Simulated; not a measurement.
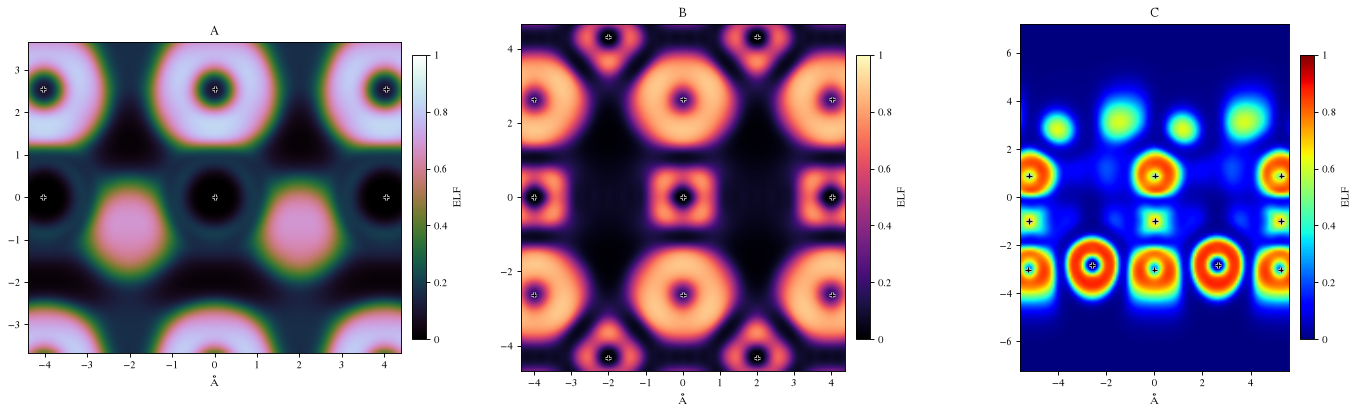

The ELF of 3 systems, each on a plane through atoms (crosses mark nuclei in the plane).

The calculation used DFT, PAW plane waves, PBE.

System 1: SrNiO₂ (slab), the (110) plane of the calculation cell, a cut from vacuum to vacuum. Not relaxed (largest force component 1.0 eV/Å); site moments Ni: −0.6 μB (×2) in one cell of 8 atoms, with smaller moments on O (up to −0.08 μB) (parallel moments (a ferromagnetic arrangement) in this solution); the program warned that a starting moment wasn't kept; spin-polarised.

```
Sr Ni O
1.0
     3.96268    0.00000    0.00000
     0.08793    3.53870    0.00000
     0.00000    0.00000   23.02916
Sr Ni O
2 2 4
Direct
  0.84675 0.82469 0.62237
  0.27690 0.75989 0.37693
  0.79800 0.28460 0.45626
  0.33001 0.29642 0.54412
  0.82568 0.31638 0.53878
  0.29141 0.27709 0.46144
  0.77976 0.27290 0.36910
  0.35821 0.32931 0.63090
```

System 2: TiCl₂, the (11̄0) plane of the conventional cell. Space group P4₂/mnm; built by placing these elements on a known structure type; computed pressure about −5 GPa in this cell; site moments Ti: +1.6 μB (×2) in one cell of 6 atoms (parallel moments (a ferromagnetic arrangement) in this solution); spin-polarised.

```
Ti Cl
1.0
     6.11289    0.00000    0.00000
     0.00000    6.11289    0.00000
     0.00000    0.00000    4.01832
Ti Cl
2 4
Direct
  0.00000 0.00000 0.00000
  0.50000 0.50000 0.50000
  0.30400 0.30400 0.00000
  0.69600 0.69600 0.00000
  0.80400 0.19600 0.50000
  0.19600 0.80400 0.50000
```

System 3: ZnSe, the (010) plane of the conventional cell. Space group P6₃mc; not relaxed (largest force 0.3 eV/Å).

```
CELL_PARAMETERS angstrom
4.03944 0.00000 0.00000
-2.01972 3.49826 0.00000
0.00000 0.00000 6.62753
ATOMIC_POSITIONS crystal
Zn 0.33333 0.66667 0.50000
Zn 0.66667 0.33333 0.00000
Se 0.33333 0.66667 0.88500
Se 0.66667 0.33333 0.38500
```

Match each panel to its system.

Answer. Panel A is system 3, ZnSe: the plane holds Zn and Se. Zn–Se (2.55 Å): the ELF is about 0.60 at the midpoint. Panel B is system 2, TiCl₂: the plane holds Ti and Cl. Ti–Cl (2.63 Å): the ELF peaks at about 0.90 in the valence shell of Cl, 0.8 Å from its nucleus, and is about 0.35 at the midpoint. Panel C is system 1, SrNiO₂: the plane holds Sr, Ni and O. Ni–O (1.91 Å): the ELF peaks at about 0.85 in the valence shell of O, 0.6 Å from its nucleus, and is about 0.25 at the midpoint: no shared electron pair shows on this line.

Time and hardware: 3 timed runs behind this (inputs of 4 to 8 atoms) took 38 to 74 s of wall time each, on one thread (processor not recorded). The program was a development build.
